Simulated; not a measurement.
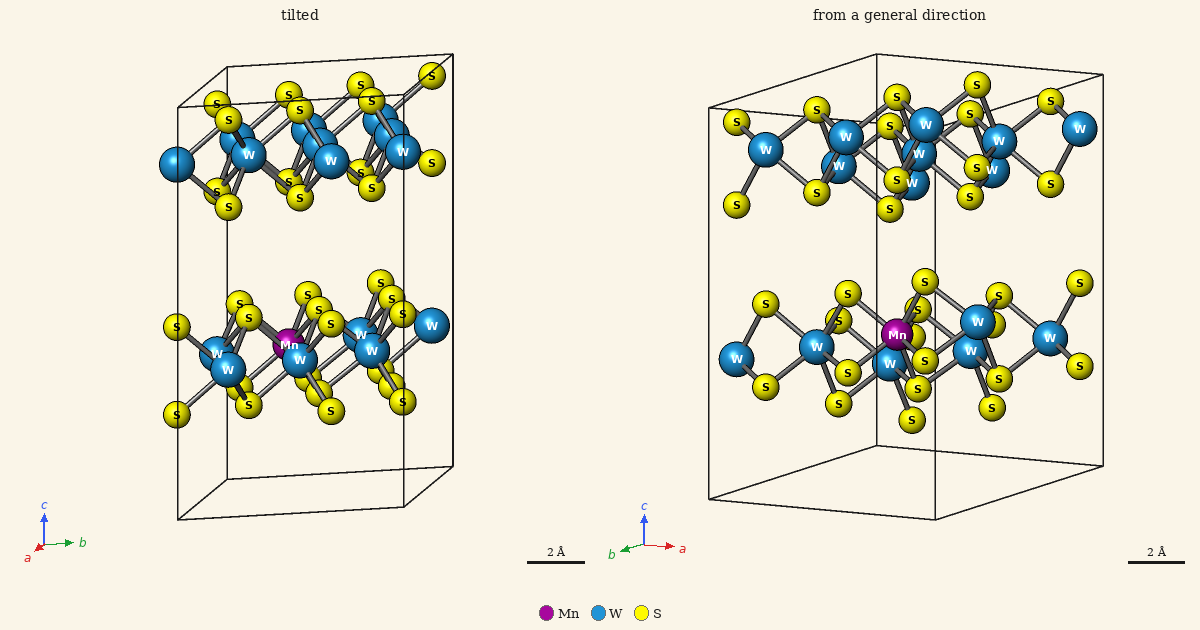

View slightly off an axis and from a general direction, drawn as a ball-and-stick model. The supercell is outlined; an atom on or near a face, edge or corner is repeated at each equivalent position. The host is WS2, in a cell of 42 sites, and the cell is neutral.

What kind of defect was put in?

Manganese on a tungsten site (a substitutional impurity). It is bonded to six S in a trigonal prismatic arrangement at about 2.3 Å. Not all metal-metal contacts are counted.

Theory: DFT PBE, scalar-relativistic, plane waves, PAW. Numerical settings: 420 eV cutoff, a 2×2×2 mesh of k-points, Gaussian smearing of 0.01 eV, collinear spins.

Does the defect carry a magnetic moment?

Yes, 1.0 μB in the cell.

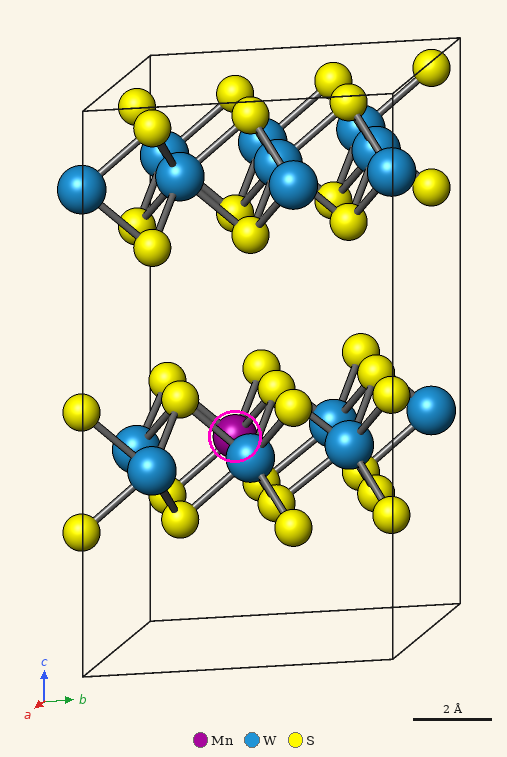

The same cell with a ring at the defect's site.

The atoms were relaxed in the host's cell with DFT PBE, scalar-relativistic, plane waves, PAW.

A run of the PBE relaxation behind this (42 atoms in its input) took 6.5 min of wall time on 4 threads of Arm Neoverse V1, with a peak memory of 4.2 GiB. The machine was shared with other jobs. The program was a development build.
